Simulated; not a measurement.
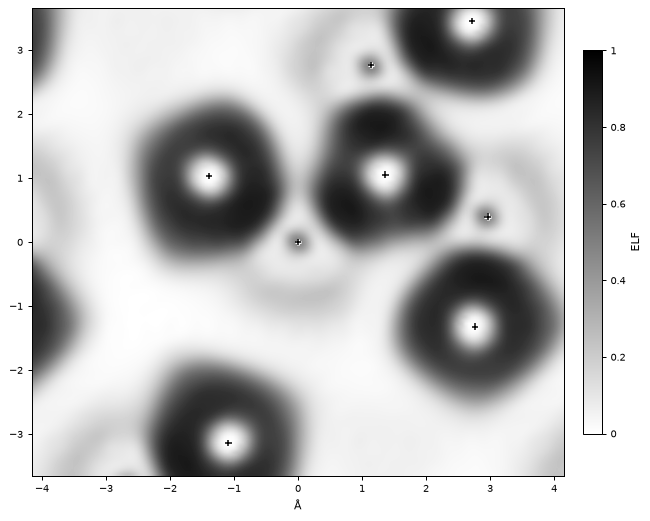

The electron localisation function on a plane through atoms (crosses mark nuclei in the plane).

These are results of DFT, PBE, plane-wave PAW, default files, scalar-relativistic, not measurements.

Candidates:
A. TaNO, a = 4.99 Å, b = 5.05 Å, c = 5.30 Å, α = 90.00°, β = 99.61°, γ = 90.00°. Space group P2₁/c; computed pressure about −3 GPa in this cell.
B. BN, a = 2.50 Å, b = 2.50 Å, c = 7.37 Å, α = 90.00°, β = 90.00°, γ = 120.00°. Space group P6₃/mmc; a cell that goes back to a database of computed crystals (as listed there, or changed since), not necessarily the ambient phase; computed pressure about 3 GPa in this cell.
C. Si3N4, a = 7.62 Å, b = 7.62 Å, c = 2.83 Å, α = 90.00°, β = 90.00°, γ = 120.00°. Space group P6₃/m; computed pressure about 12 GPa in this cell.

> Which system is this?

Candidate C: Si3N4 on the (001) plane of the conventional cell, which holds Si and N. Si–N (1.72 Å): the ELF peaks at about 0.90 between the atoms; a polar covalent bond.

Run times: 3 timed runs behind this (inputs of 4 to 14 atoms) took 1.3 to 48 s of wall time each, on 4 threads of Arm Neoverse V1. Launch command: `dft run input.yaml --threads 4 --pin off --max-ram 8192MiB --backend cpu --events-out ev --progress --plain --runs-dir out`. The hosts were shared, so the times are rough. The program was a development build.
